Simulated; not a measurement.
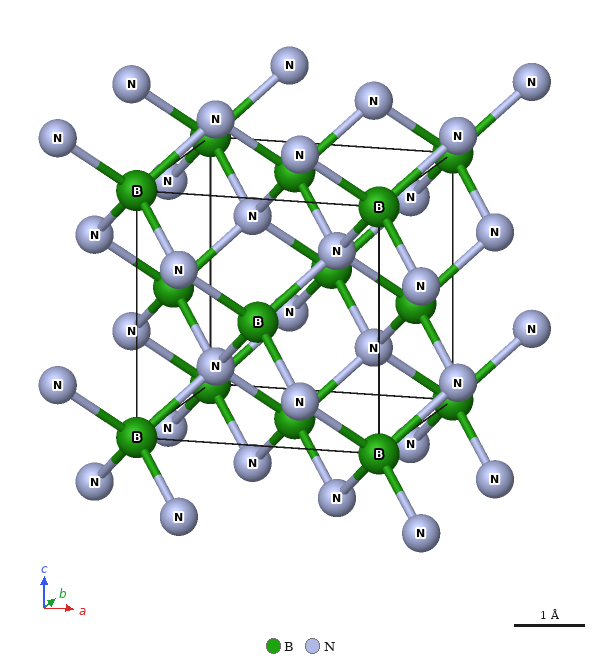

The starting point is crystalline BN (set up in F-43m) in its unrelaxed database cell. Style: ball-and-stick. Shown: the conventional cell (4 times the calculation's cell), slightly off an axis. Lengths and directions refer to the drawn axes.

The calculation used DFT PBE, scalar-relativistic, plane waves, PAW. Set-up: plane-wave cutoff 420 eV; k-point mesh 12 × 12 × 12; occupations gaussian; smearing width 0.02 eV; no spin polarisation.

The variant: All lengths are scaled by +3.3 % (volume +10.2 %), the atoms keeping their fractional coordinates. No relaxation follows.

Question: What does the calculation give for the changed structure?

Answer: It costs 63.3 meV per atom. Pressure: −0.4 GPa before, −30.5 GPa after. All forces vanish by symmetry. The gap on the k-mesh goes from 4.46 to 4.35 eV. Near-neighbour distances before and after: B–N 1.570 → 1.622 Å. The space group stays F-43m (No. 216).

The changed structure in the same view:

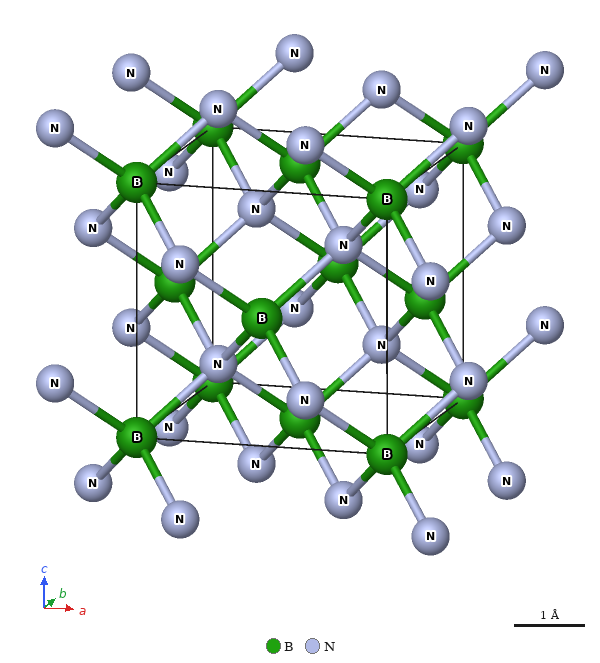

Run times: of two timed runs behind this (PBE single point; inputs of 2 atoms), the shorter took 0.89 s of wall time and the longer 1.3 s, on one thread of Arm Neoverse V1 (where recorded). Some hosts were shared, so the times are rough. The program was a development build.
